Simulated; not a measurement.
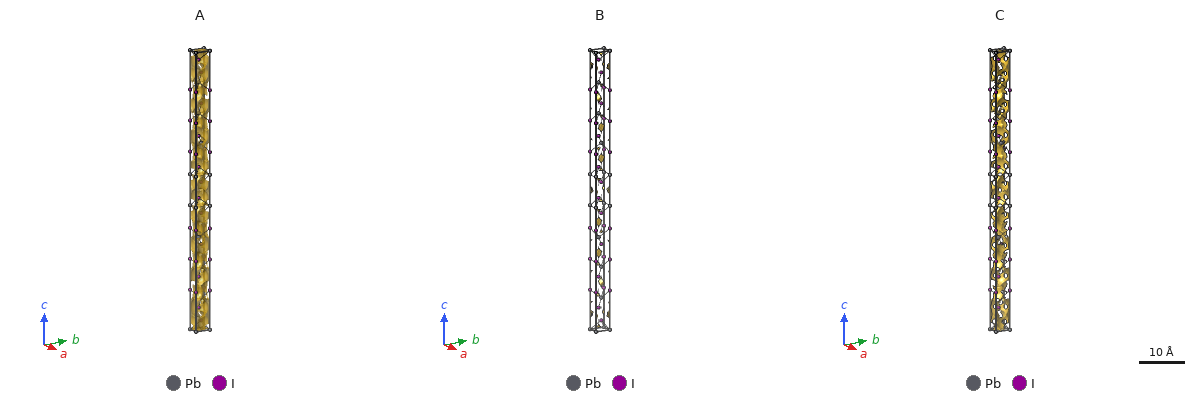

Three surfaces of the space that a probe's centre can reach in PbI2 in space group R-3m, computed for probe radii of 0.10, 0.20, 0.50 Å, in shuffled order. Pale faces close the region where the drawn box cuts it.

The atoms' radii are Shannon crystal radii (six-coordinate where tabulated): Pb 1.33 Å, I 2.06 Å.

The cell is taken from the end point of a relaxation with DFT PBE+D3(BJ), scalar-relativistic, plane waves, PAW.

Space group R-3m:H (No. 166). a = 4.556 Å, b = 4.556 Å, c = 63.004 Å, α = 90.00°, β = 90.00°, γ = 120.00°
```
atom  site  symmetry       x       y       z
  Pb    6c        3m  0.3333  0.6667  0.1113
  Pb    3a       -3m  0.0000  0.0000  0.0000
   I    6c        3m  0.3333  0.6667  0.0300
   I    6c        3m  0.0000  0.0000  0.1413
   I    6c        3m  0.0000  0.0000  0.2521
```

### Which panel belongs to which radius, and what does each show?

A: 0.10 Å, a three-dimensional network, 25 % of the volume. C: 0.20 Å, a three-dimensional network, 16 % of the volume. B: 0.50 Å, isolated pockets that do not connect across cells, 1.9 % of the volume. The larger the probe, the smaller the space left to it.

Cost: the PBE+D3(BJ) cell relaxation behind this (9 atoms in its input) needed 20 min of wall time on one thread (processor not recorded). The command was `dft run input.yaml --threads 1 --pin off --max-ram 3072MiB --backend cpu --events-out ev --progress --plain --runs-dir out`. The program was a development build.
